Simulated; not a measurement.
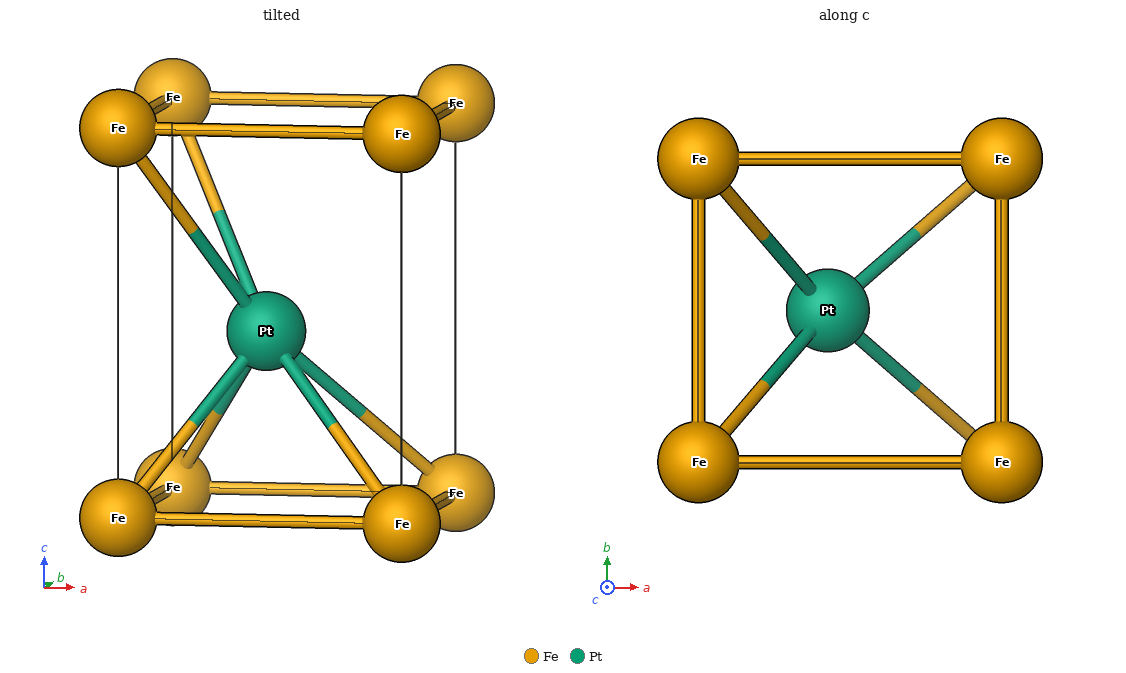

Structure drawing (ball-and-stick), viewed slightly off an axis and along the c axis. Atoms at the boundary of the conventional unit cell (the box) are drawn once for each face, edge or corner they touch. Cell: a = 2.72 Å, b = 2.72 Å, c = 3.70 Å, α = 90.00°, β = 90.00°, γ = 90.00°.

The initial geometry was a structure as deposited in the Crystallography Open Database. The cell was then strained or its atoms displaced on purpose. It went into a calculation with the program.

### Explain the picture.

This is FePt. The atoms follow space group Pm (No. 6); the Bravais lattice is primitive monoclinic. The cell comprises 1 formula unit: 1 Fe, 1 Pt. Counting atoms within bonding range gives coordination numbers of Fe 10 and Pt 10. Some metal-metal contacts may not be counted.

Calculation details: DFT PBEsol, scalar-relativistic, plane waves, PAW; a kinetic-energy cutoff of 420 eV, 18×18×14 k-mesh, Gaussian smearing of 0.15 eV, collinear spins.

### Which atoms carry magnetic moments in this run, and how do they order?

The state reached is ferromagnetic. Sizes: Fe 2.8 μB and Pt 0.4 μB; net moment 3.3 μB in the run's cell of 2 atoms.

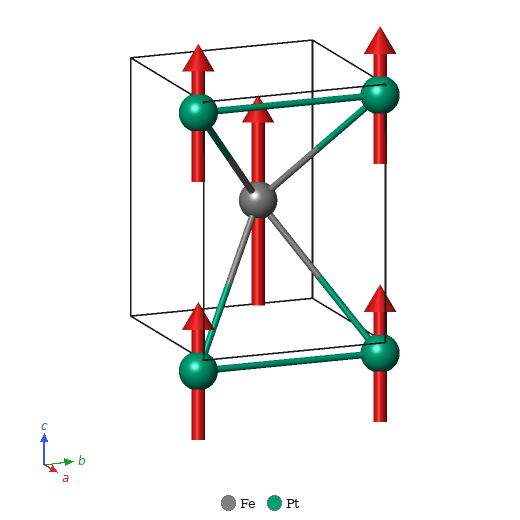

Site moments above 0.25 μB as arrows, small induced ones on non-metal atoms left out (red along the largest or up, blue against, purple across). The run's cell of 2 atoms is drawn, so axes and origin can differ from the first picture.

### What does the calculation say: metal or gapped?

No gap: in this calculation bands cross the Fermi level.

### Does this geometry sit at a stationary point of the energy?

No. The largest force is 2.33 eV/Å. The pressure is 2.3 GPa, so the cell would expand. The stress isn't hydrostatic: its largest component is 7.2 GPa in size.

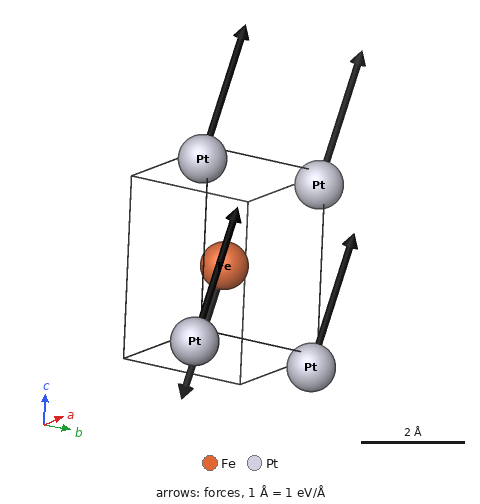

The forces as arrows. The run's cell of 2 atoms is drawn, so axes and origin can differ from the first picture.

Cost: the PBEsol single point behind this (2 atoms in its input) took 2.3 min on one thread of Intel Xeon 6975P-C (Granite Rapids), with a peak memory of 1.6 GiB. Launch command: `dft run input.yaml --threads 1 --pin off --max-ram 2560MiB --backend cpu --events-out ev --progress --plain --runs-dir out`. The host was shared with other jobs. The program was a development build.
